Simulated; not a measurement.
## Electronic structure of MgZnO2 in real space

```
CELL_PARAMETERS angstrom
3.39942 0.00000 0.00000
-1.69971 2.94398 0.00000
0.00000 0.00000 4.89788
ATOMIC_POSITIONS crystal
Mg 0.33333 0.66667 0.49685
Zn 0.66667 0.33333 0.00375
O 0.33333 0.66667 0.88240
O 0.66667 0.33333 0.38900
```

Space group P3m1; a structure from a database of computed crystals, not necessarily the ambient phase; changed on purpose from its base cell (shift of O4 along [0 0 1], its symmetry partners moved alike: +0.000 A in the relaxed cell; c/a of the conventional cell at fixed volume 1.4408); not relaxed (largest force 1.0 eV/Å).

Computed with DFT PBE, scalar-relativistic, plane waves, PAW.

Core electrons are frozen (PAW), and the valence fields are smoothed inside the atomic spheres.

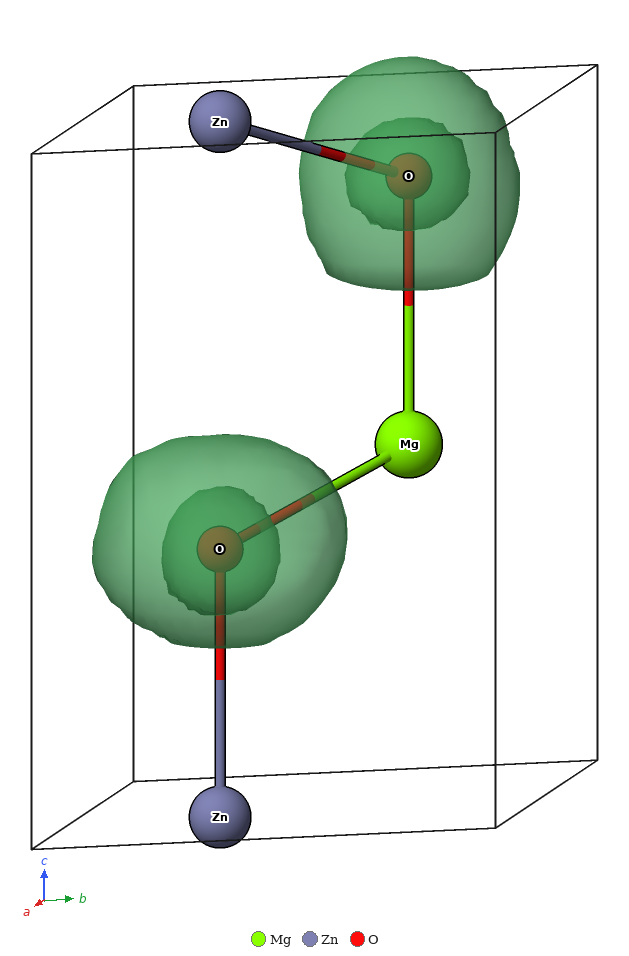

Figure 1. Isosurface of the ELF at 0.75 (green), seen slightly off an axis. Core shells and regions of very low density are left out. Sticks mark near contacts.

### Describe the localisation domains.

The surface consists of two regions wrapped around O (the valence shell of each), counted in one cell of 4 atoms. Any copies at cell faces, edges or corners count once.


Zn–O (1.89 Å): the ELF peaks at about 0.80 in the valence shell of O, 0.6 Å from its nucleus, and is about 0.30 at the midpoint: no localised pair shows between them. Mg–O (1.89 Å): the ELF peaks at about 0.85 in the valence shell of O, 0.7 Å from its nucleus, and is about 0.40 at the midpoint; a closed-shell, largely ionic contact.

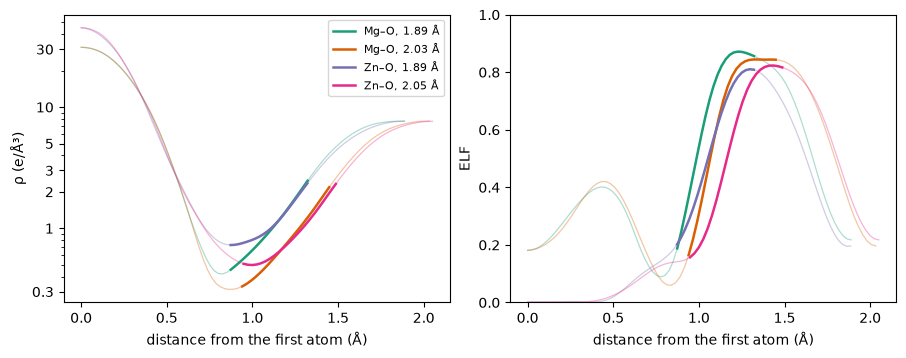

Figure 2. Valence electron density and ELF along straight lines between neighbouring atoms. Thin, pale parts lie inside the atomic spheres.

### Compare the contacts.

Mg–O (1.89 Å): ρ is about 0.56 e/Å³ halfway; the ELF peaks at about 0.85 in the valence shell of O, 0.7 Å from its nucleus, and is about 0.40 at the midpoint; a closed-shell, largely ionic contact.
Mg–O (2.03 Å): the density is about 0.39 e/Å³ at the midpoint; the ELF peaks at about 0.85 in the valence shell of O, 0.7 Å from its nucleus, and is about 0.35 at the midpoint: a closed-shell, largely ionic contact.
Zn–O (1.89 Å): ρ is about 0.76 e/Å³ halfway; the ELF peaks at about 0.80 in the valence shell of O, 0.6 Å from its nucleus, and is about 0.30 at the midpoint: no shared electron pair shows on this line.
Zn–O (2.05 Å): ρ at the midpoint is about 0.5 e/Å³; the ELF peaks at about 0.80 in the valence shell of O, 0.6 Å from its nucleus, and is about 0.20 at the midpoint (no localised pair shows between them).

### Metal or insulator at this level of theory?

It is gapped, with a Kohn–Sham gap of 1.8 eV on the k-point mesh, an upper bound to the gap of this method.

The PBE single point behind this (4 atoms in its input) took 12 s on one thread of AMD EPYC 7R43 (Zen 3), with a peak memory of 0.44 GiB. Launch command: `dft run input.yaml --threads 1 --pin off --max-ram 2048MiB --backend cpu --events-out ev --progress --plain --runs-dir out`. The host was shared with other jobs. The program was a development build.
